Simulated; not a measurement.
**Single-point calculation of SnO**

SnO (P1, 4 atoms in the cell), computed with DFT PBE, scalar-relativistic, plane waves, PAW, no spin polarisation.

The structure derives from an entry of the Crystallography Open Database. It belongs to a series of runs on one base structure; here: all atoms moved at random (sigma 0.06 A a component), cell strained at random (sigma 0.05). Figures and captions count atoms from 1; the log counts them from 0 in places.

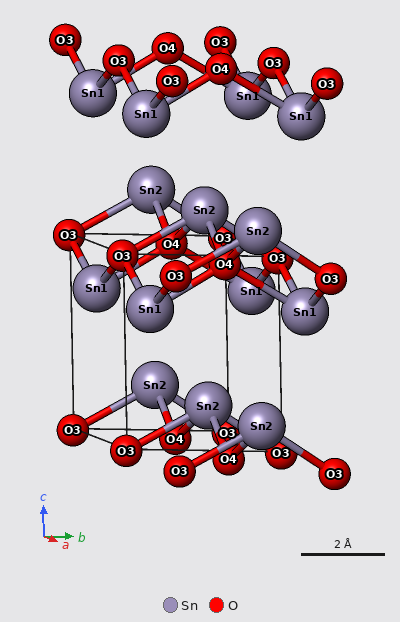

**Figure 1.** The input geometry (ball-and-stick view of the cell of the calculation, set on other vectors, repeated 2 × 1 × 2, seen slightly off an axis; atoms are numbered from 1 in the order of the input). An atom can appear more than once, as a periodic image.

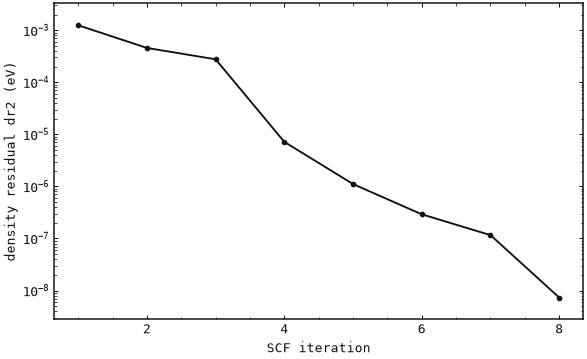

**Figure 2.** Convergence of the self-consistent field: density residual dr2 against the SCF iteration. The residual falls at every step.

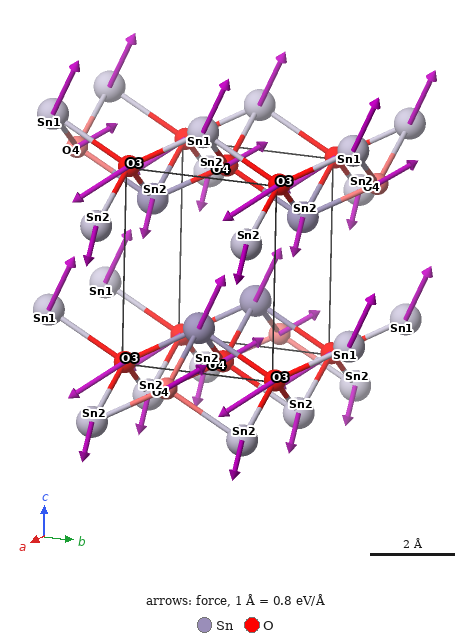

**Figure 3.** Forces on the atoms as pink arrows (ball-and-stick view of the cell of the calculation, seen slightly off an axis; neighbours outside the cell are drawn fainter; atoms are numbered from 1 in the order of the input). The largest act on O3 (1.31 eV/Å); Sn1 (1.26 eV/Å); O4 (0.97 eV/Å); Sn2 (0.81 eV/Å). The geometry is not a stationary point of this energy.

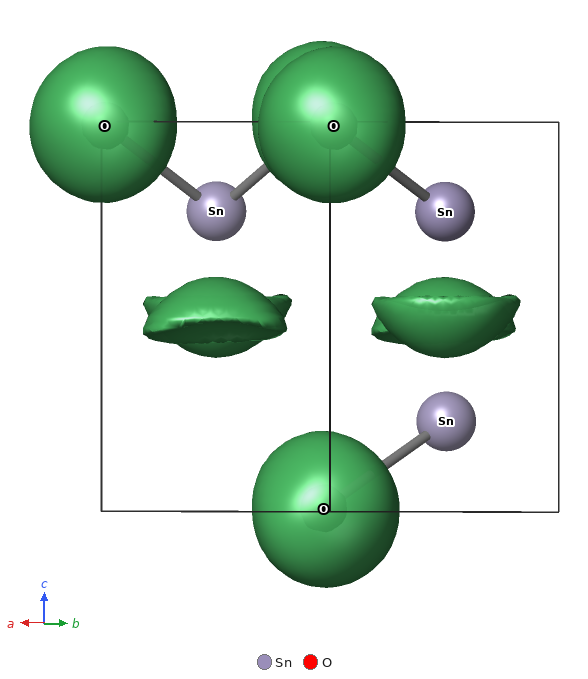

**Figure 4.** Isosurface of the electron localisation function at 0.6 (green), seen along [110]. Only the valence region is drawn (cores and ρ < 0.01 e/Å³ removed). Sticks mark near contacts. The outline is the cell set on symmetry axes. Values along some short contacts: Sn–O (2.09 Å): the ELF is about 0.20 at the midpoint. Sn–O (2.16 Å): the ELF is about 0.20 at the midpoint. The fields are those of the smooth PAW valence density.

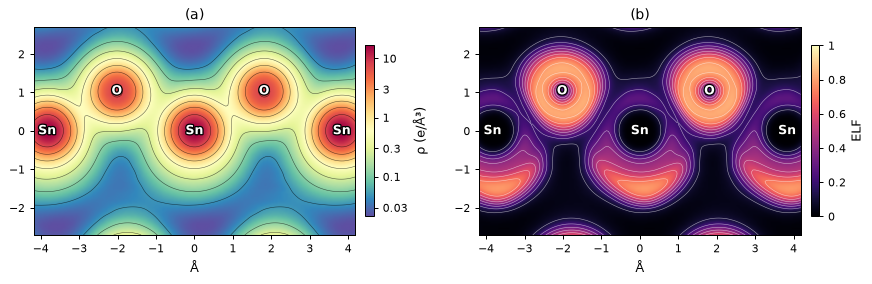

**Figure 5.** (a) valence pseudo-density; (b) ELF on the (010) plane of the conventional cell. The section cuts through Sn and O sites. Sn–O (2.09 Å): ρ is about 0.62 e/Å³ halfway; the ELF is about 0.20 at the midpoint. Sn–O (2.27 Å): the density is about 0.43 e/Å³ at the midpoint; the ELF is about 0.20 at the midpoint. Away from the nuclei the density in this plane falls to 0.02 e/Å³ at its lowest.

The input and output of the run follow.

### Input
```yaml
crystal:
  lattice:
    - [3.9783179831, -0.0032111047, -0.1193210823]
    - [-0.0032111047, 3.8305837189, -0.1081499416]
    - [-0.1517718974, -0.1375626296, 4.7230083294]
  atoms:
    - { symbol: Sn, position: [0.0036204292, 0.5065970561, 0.2297429704] }
    - { symbol: Sn, position: [0.4761268415, -0.0153336481, 0.7679017078] }
    - { symbol: O, position: [0.0001644192, 0.0172902613, 0.0103876904] }
    - { symbol: O, position: [0.5200883101, 0.4914463307, -0.0080323686] }
basis:
  ecutwfc: 420
kpoints:
  mp_grid: { grid: [12, 12, 10] }
hamiltonian:
  xc: pbe
scf:
  occupations: { method: gaussian, width: 0.15 }
output:
  forces: true
  stress: true
  eigenvalues: true
  write_density: true
  write_potential: true
  elf: true
  volumetric_format: npy
```

Command:
```bash
dft run input.yaml --threads 2 --pin off --max-ram 5120MiB --backend cpu --events-out ev --progress --plain --runs-dir out
```

### Log
```
Engine: dft, x86_64-unknown-linux-gnu
Pseudopotentials: kind: paw
Pseudopotential: Sn, paw, valence charge 14, recommended cutoff 420 eV (normal), Sn.paw
Pseudopotential: O, paw, valence charge 6, recommended cutoff 420 eV (normal), O.paw
Functional definition: PBE
  parameter kappa = 0.804
  parameter beta = 0.06672455060314922
  exchange = pbe_x(kappa = kappa, mu = beta*pi^2/3)
  correlation = pbe_c(beta = beta)
Crystal: 4 atoms, lattice volume = 71.847 Å³
Basis set: ecut = 420 eV, 1401 PW (Γ), exchange–correlation on 54×54×64 points (8 copies of the dense FFT grid, shifted against one another)
Bands: 24, of which v1, the nominal top of the filled ones, is band 20 counted from 1 (19 counted from 0)
Symmetry: 1 space group operations
Space group: P1 (ITA 1), of the structure as read, at distance tolerance 4.2e-5 Å
k-points: 724 of 1440 (time reversal used)
Non-local potential: Sn, projectors of the file, l = 0: 2, l = 1: 2, l = 2: 2, l = 3: 2
Non-local potential: O, projectors of the file, l = 0: 2, l = 1: 2, l = 2: 1
PAW form: soft (Blöchl's): semilocal exchange-correlation on the pseudo side does not see the compensation charge
PAW one-centre angular grid: Sn, 590 points (default); XC on 64 Gauss nodes
PAW one-centre angular grid: O, 110 points (default); XC on 64 Gauss nodes
Initial density: superposition of atomic densities (neutral atoms: chi_scale 0, normalization atom), corrected by the library's trained network
Initial wavefunctions: pseudopotential atomic-orbital guess
Functional: x = pbe(κ = 0.804, μ = 0.2195149727645171), c = pbe(β = 0.06672455060314922)
SCF iter   1: F=—  HF=-13183.156066 eV  |F-HF|=—  |Δ(HF+E_count)|=         —  Δρ=1.77e-3  dr2=1.25e-3  ethr=1.77e-3  ⟨swp⟩=5.6  Hψ=77478  notcnv=0
preconditioner: auto → Resta (q_TF=auto, 2.475 Å⁻¹)  ε∞=3.4  [insulator: Δε(μ)=0.444 eV  Ē_g=18.021 eV  σ=0.150 eV  W_gap=0.95  n_scr=18 (ndim 8)  ℏωp=27.7 eV  f_vac=0.018  D(μ)=0.00/eV (n_scr^D=0)  ε∞_Penn≈3.4]
SCF iter   2: F=—  HF=-13183.156284 eV  |F-HF|=—  |Δ(HF+E_count)|=   2.18e-4  Δρ=9.62e-4  dr2=4.58e-4  ethr=3.12e-6  ⟨swp⟩=2.4  Hψ=38303  notcnv=0
SCF iter   3: F=—  HF=-13183.156768 eV  |F-HF|=—  |Δ(HF+E_count)|=   4.84e-4  Δρ=6.67e-4  dr2=2.77e-4  ethr=1.15e-6  ⟨swp⟩=3.0  Hψ=33261  notcnv=0
SCF iter   4: F=—  HF=-13183.156721 eV  |F-HF|=—  |Δ(HF+E_count)|=   4.74e-5  Δρ=1.09e-4  dr2=7.17e-6  ethr=6.92e-7  ⟨swp⟩=2.0  Hψ=22621  notcnv=0
SCF iter   5: F=—  HF=-13183.156732 eV  |F-HF|=—  |Δ(HF+E_count)|=   1.13e-5  Δρ=3.90e-5  dr2=1.11e-6  ethr=1.79e-8  ⟨swp⟩=3.0  Hψ=33260  notcnv=0
SCF iter   6: F=—  HF=-13183.156733 eV  |F-HF|=—  |Δ(HF+E_count)|=   1.06e-6  Δρ=2.16e-5  dr2=2.91e-7  ethr=2.77e-9  ⟨swp⟩=2.0  Hψ=23168  notcnv=0
SCF iter   7: F=—  HF=-13183.156733 eV  |F-HF|=—  |Δ(HF+E_count)|=   2.64e-8  Δρ=1.37e-5  dr2=1.16e-7  ethr=2.50e-10  ⟨swp⟩=10.4  Hψ=115877  notcnv=0
SCF iter   8: F=-13183.156733 eV  HF=-13183.156733 eV  |F-HF|=1.79e-9  |Δ(HF+E_count)|=  1.24e-10  Δρ=3.40e-6  dr2=7.31e-9  ethr=2.50e-10  ⟨swp⟩=9.3  Hψ=105870  notcnv=0
SCF 1 converged in 8 iterations: F = -13183.156733 eV  dr2 = 7.31e-9
  greatest PAW one-centre occupation: 0.994 electrons in one spin orbital (limit 2), on the Sn atom at site 0 (counted from 0), in its partial waves of l = 2
SCF converged after 8 iterations
Free energy (F): -13183.156733 eV
Harris-Foulkes:  -13183.156733 eV  (|F-HF|=1.79e-9)
Internal energy: -13183.156683 eV  (E = F + TS)
E sigma→0 (E₀):  -13183.156708 eV
Entropy (-TS):   -0.000050 eV (-0.013 meV/atom)
Fermi energy:    9.741766 eV
--- Per-component energies (eV) ---
  E_band       = -197.948684
  E_kinetic    = 724.503505
  E_local      = -2729.781082  (includes V_loc(G=0)·N_el)
  E_nonlocal   = 32.139051
  E_hartree    = 1468.770440
  E_xc         = -913.223061
  E_vxc        = -380.908242  (∫ρ·V_xc dr)
  E_paw        = -8588.715784  (= ΣΔE_a)
  E_vpaw       = -781.448152  (= ΣTr[D̂ρ^β])
  E_aug_tail   = 0.004820  (compensation charges beyond the density's cutoff)
  E_ewald      = -3176.854572
  E_smearing   = -0.000050  (= −TS)
  E_closure    = 0.000000  (closes the sum)
  Σ components = -13183.156733   (vs F -13183.156733, Δ=0.00e0)
--- Forces (eV/Å), atoms counted from 1 ---
  atom   1  Sn     0.20288740     0.55140863     1.11926979
  atom   2  Sn     0.11143753    -0.12816871    -0.78698096
  atom   3  O      0.32141966    -1.01594664    -0.75505088
  atom   4  O     -0.63575107     0.59269547     0.42276997
  max |Σ_I F_I| component: 1.12e-5 eV/Å
--- Stress (GPa, compression-positive) ---
        0.911188       0.307785       2.217690
        0.307785       6.490076       3.010412
        2.217691       3.010413       6.064178
  P = ⅓ Tr σ = 4.4885 GPa (44.885 kbar)
--- Band table (eV; the first three rows and the last of 724) ---
  k-point 0: bands = ["-12.4219", "-12.0100", "-11.9477", "-11.9356", "-11.9059", "-11.8995", "-11.8630", "-11.8423", "-11.8253", "-11.7879", "-10.4216", "-7.9828", "2.2759", "3.1039", "3.3294", "3.4342", "5.9803", "6.1444", "6.4664", "9.3583", "11.4282", "13.6924", "14.1755", "14.7028"]
  k-point 1: bands = ["-12.4204", "-12.0097", "-11.9458", "-11.9358", "-11.9051", "-11.8980", "-11.8640", "-11.8431", "-11.8274", "-11.7904", "-10.4178", "-7.9829", "1.9465", "3.2535", "3.3418", "3.7126", "5.9780", "6.1384", "6.4658", "9.3133", "11.2937", "13.4372", "14.0011", "14.4054"]
  k-point 2: bands = ["-12.4163", "-12.0090", "-11.9405", "-11.9357", "-11.9027", "-11.8941", "-11.8667", "-11.8453", "-11.8332", "-11.7972", "-10.4077", "-7.9833", "1.4702", "3.3164", "3.3702", "4.4186", "5.9725", "6.1239", "6.4646", "9.1295", "11.0328", "12.9604", "13.6538", "14.0430"]
  k-point 723: bands = ["-12.2985", "-12.2918", "-11.9104", "-11.8963", "-11.8924", "-11.8830", "-11.8502", "-11.8464", "-11.8322", "-11.8032", "-8.9051", "-8.8392", "0.6329", "0.6858", "4.2013", "4.2241", "6.7249", "6.7822", "7.0690", "7.2040", "12.2131", "12.3108", "13.2871", "13.7815"]
```

### Key numbers

- outcome: converged
- space group (tolerance 0.01 Å): P1 (1)
- electrons treated: 40
- free energy: −13183.1567 eV
- Fermi energy: 9.742 eV
- gap on the k-point mesh: 0.44 eV
- pressure: 4.49 GPa
- largest force (length of the vector): 1.306 eV/Å
- hardware: 2 threads of Intel Xeon @ 2.50GHz (Skylake/Cascade Lake), 189 GiB of memory available, shared host
- wall time: 2.8 min (CPU time 5.4 min)
- peak memory: 1.3 GiB
